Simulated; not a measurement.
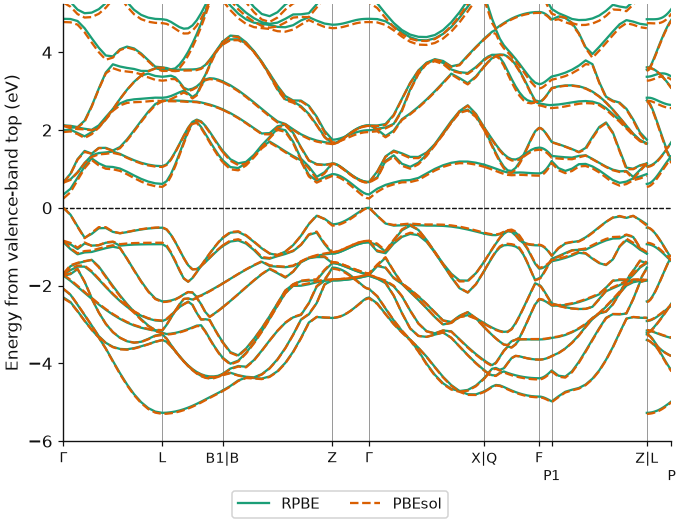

Band structures of Bi2Te3, space group R-3m, 5 atoms in the primitive cell (a = 4.386 Å, c = 30.497 Å (hexagonal axes)), by two methods on the same cell. Each is counted from its own valence-band top.

How do the methods compare?

RPBE gives a gap of 0.34 eV along the path and PBEsol gives a gap of 0.24 eV along the path. Over the top 3 filled bands the two differ by 0.02 eV on average.

Settings. RPBE: built-in PAW, no spin polarisation, no spin-orbit coupling, 7×7×7 k mesh, 420 eV cutoff, Fermi-Dirac smearing of 0.05 eV. PBEsol: built-in PAW, no spin polarisation, no spin-orbit coupling, 7×7×7 k mesh, 420 eV cutoff, Fermi-Dirac smearing of 0.05 eV.

In reduced coordinates of the cell that was run, L is (0.5, 0, 0), B1 is (0.5, 0.177, −0.177), B is (0.823, 0.5, 0.177), Z is (0.5, 0.5, 0.5), X is (0.339, 0, −0.339), Q is (0.661, 0.339, 0), F is (0.5, 0.5, 0), P1 is (0.661, 0.661, 0.177) and P is (0.823, 0.339, 0.339). Spin-orbit coupling is left out, which matters for Bi and Te and can close so small a gap. The PAW data sets were made with another functional. With spin-orbit coupling the bands at Γ invert, which makes this a topological insulator.

Wall time of the runs with 5 atoms in the input: RPBE band structure, 39 s; PBEsol band structure, 66 s. They ran on 2 threads of Intel Xeon at 2.5 GHz (Skylake/Cascade Lake). This isn't a like-for-like benchmark. The hosts were shared, and the program was a development build.
